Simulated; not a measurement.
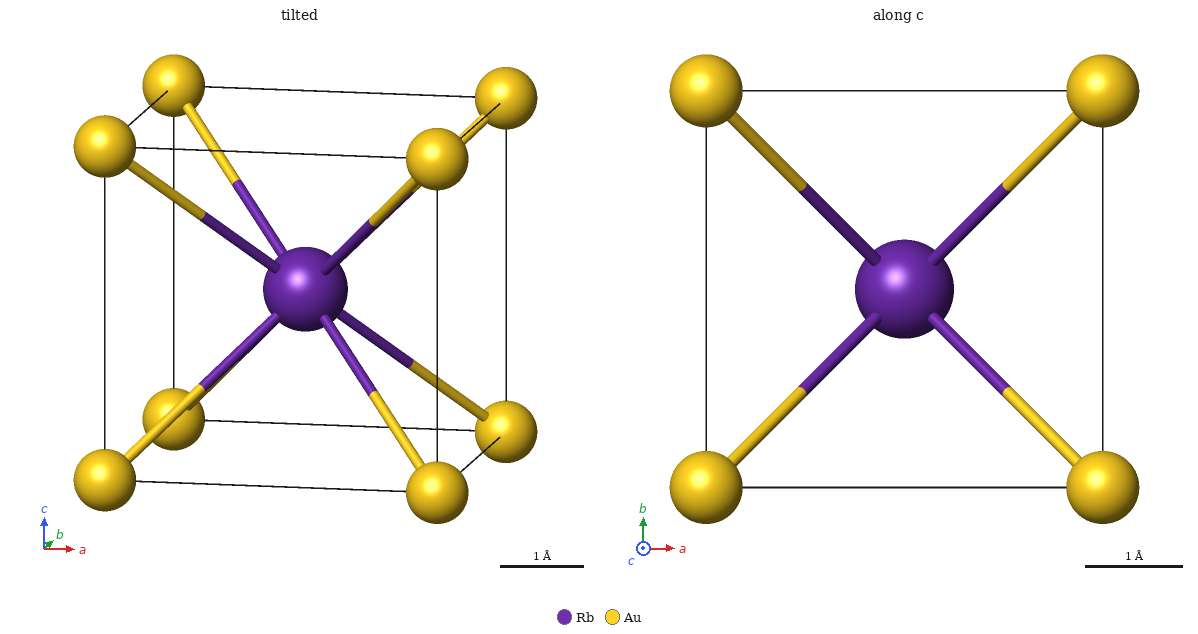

Structure drawing (ball-and-stick), viewed slightly off an axis and along the c axis. Atoms at the boundary of the conventional unit cell (the box) are drawn once for each face, edge or corner they touch.

RbAu, caesium chloride (CsCl, B2) type, space group Pm-3m (No. 221), a = 4.100 Å, b = 4.100 Å, c = 4.100 Å, α = 90.00°, β = 90.00°, γ = 90.00°. The starting point was a structure listed in the Materials Project. Earlier steps of the study may have refined or changed the cell and positions. It was run through an electronic-structure code as a DFT input.

This one geometry was computed with an electronic-structure code (DFT, plane waves, PAW) at six levels of theory: dielectric-dependent PBE0 (fraction 1/eps_inf of PBE), PBE with spin-orbit coupling, r2SCANh, LC-wPBE, HSE06 and PBE0. It was relaxed beforehand with r2SCAN.

How does the band gap change with the level of theory?

PBE with spin-orbit coupling: a gap of 0.20 eV, indirect; HSE06: a gap of 0.34 eV, indirect; dielectric-dependent PBE0 (fraction 1/eps_inf of PBE): a gap of 0.71 eV, indirect; r2SCANh: a gap of 0.80 eV, indirect; PBE0: a gap of 0.93 eV, indirect; LC-wPBE: a gap of 3.56 eV, indirect.

Collect the results in a table.

| level | cutoff (eV) | k-mesh of the run's cell | gap (eV) | pressure (GPa) |
| --- | --- | --- | --- | --- |
| dielectric-dependent PBE0 (fraction 1/eps_inf of PBE) | 420 | 4×4×4 | 0.71 | 1.2 |
| PBE with spin-orbit coupling | 420 | 6×6×6 | 0.20 | 1.0 |
| r2SCANh | 500 | 4×4×4 | 0.80 | 0.3 |
| LC-wPBE | 420 | 4×4×4 | 3.56 | 0.9 |
| HSE06 | 420 | 4×4×4 | 0.34 | 1.2 |
| PBE0 | 420 | 4×4×4 | 0.93 | 1.2 |

Gaps are taken on the k-mesh, the band path or extra points of each run.

Time and hardware: 6 timed runs behind this (inputs of 2 atoms) took 4.6 to 27 s of wall time each (median 22 s), on 2 threads of Intel Xeon Platinum 8488C (Sapphire Rapids). Of these: LC-wPBE single point, 13 s; PBE0 single point, 21 s; HSE06 single point, 22 s; r2SCANh single point, 23 s. The times give a sense of scale, and aren't a controlled comparison. The hosts were shared with other jobs. The program was a development build.
